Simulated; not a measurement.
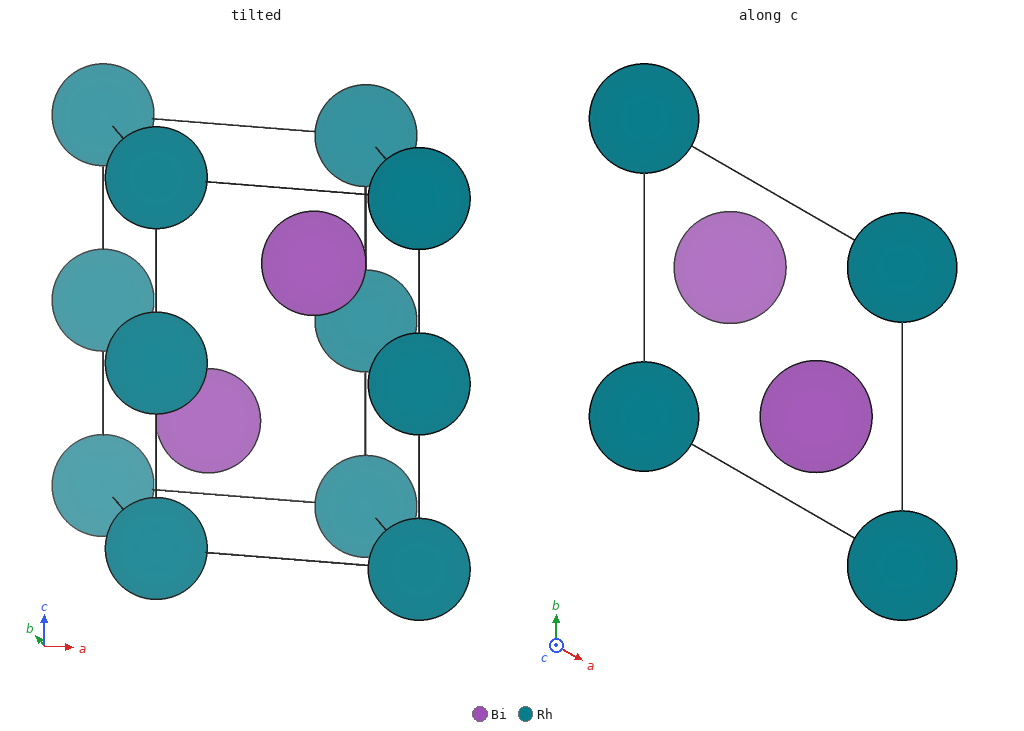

Shown here is a spheres-only view of the crystal, taken slightly off an axis and along the c axis. The frame is the conventional unit cell; atoms at its boundary are shown with their periodic copies.

BiRh, nickel arsenide (NiAs) type, space group P6_3/mmc (No. 194), a = 4.175 Å, b = 4.175 Å, c = 5.723 Å, α = 90.00°, β = 90.00°, γ = 120.00°. Starting structure: a structure as deposited in the Crystallography Open Database. Earlier steps of the study may have refined or changed the cell and positions. An electronic-structure calculation with the program was run on it.

This one geometry was computed with an electronic-structure code (DFT, plane waves, PAW) at four levels of theory: r2SCAN, LDA, PBE and PBE with spin-orbit coupling.

Q: Which level gives the highest pressure at this volume, and what does that say about its equilibrium volume?

A: Highest: PBE (0.0 GPa) and PBE with spin-orbit coupling (0.2 GPa), which points to the largest equilibrium volume. Lowest, with the smallest volume: LDA (-8.3 GPa). Levels within 0.5 GPa of each other can't be told apart.

Q: How does the band gap change with the level of theory?

A: All levels give a metal.

Q: Collect the results in a table.

A:
| level | cutoff (eV) | k-mesh of the run's cell | gap (eV) | pressure (GPa) |
| --- | --- | --- | --- | --- |
| r2SCAN | 500 | 12×12×8 | metal | -3.2 |
| LDA | 420 | 12×12×8 | metal | -8.3 |
| PBE | 420 | 12×12×8 | metal | 0.0 |
| PBE with spin-orbit coupling | 420 | 12×12×8 | metal | 0.2 |

Gaps are taken on the k-mesh or band path of each run.

Wall times with 4 atoms in the input: LDA single point, 92 s; PBE single point, 92 s; r2SCAN single point, 2.8 min; PBE single point with spin-orbit coupling, 6 min. They ran on one thread (processor not recorded). This isn't a like-for-like benchmark. The program was a development build.
